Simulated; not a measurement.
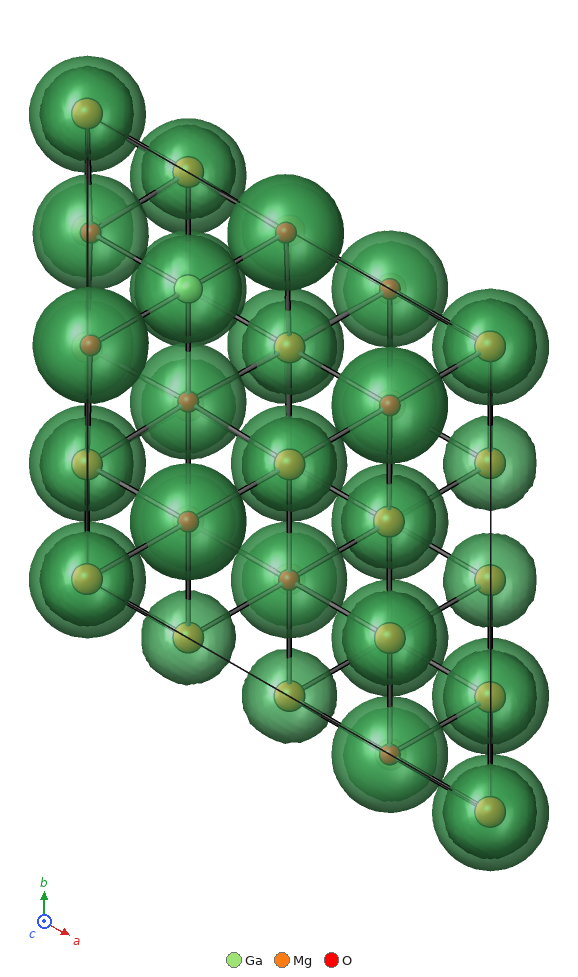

The picture shows: Mg15GaO16 (cell charge +1, with a compensating background) (cell with a defect). Isosurface of the valence pseudo-density at 0.6 e/Å³ (green), seen along the c axis. Sticks mark near contacts.

Level of theory: DFT PBE, scalar-relativistic, plane waves, PAW.

The density is the valence pseudo-density of a PAW calculation; it isn't the true density close to the nuclei.

### How is the density connected at this value?

At this value the density breaks into separate islands; it holds about 80 % of the electrons treated as valence (semicore included). It bridges none of the near contacts. It is pinched off along the sampled Ga–O (2.06 Å), Mg–O (2.12 Å) and Mg–O (2.19 Å) contacts. On the grid the lowest density along these lines, outside the cores, is 0.51 e/Å³ (Ga–O, 2.06 Å), 0.27 e/Å³ (Mg–O, 2.12 Å) and 0.22 e/Å³ (Mg–O, 2.19 Å).

### Does the calculation give a band gap?

It is gapped, with a Kohn–Sham gap of 5.2 eV on the k-point mesh, an upper bound to the gap of this method.

Time and hardware: the PBE relaxation behind this (32 atoms in its input) took 12 s of wall time on 8 threads of Arm Neoverse V1, with a peak memory of 0.81 GiB. The host was shared, so the time is rough. The program was a development build.
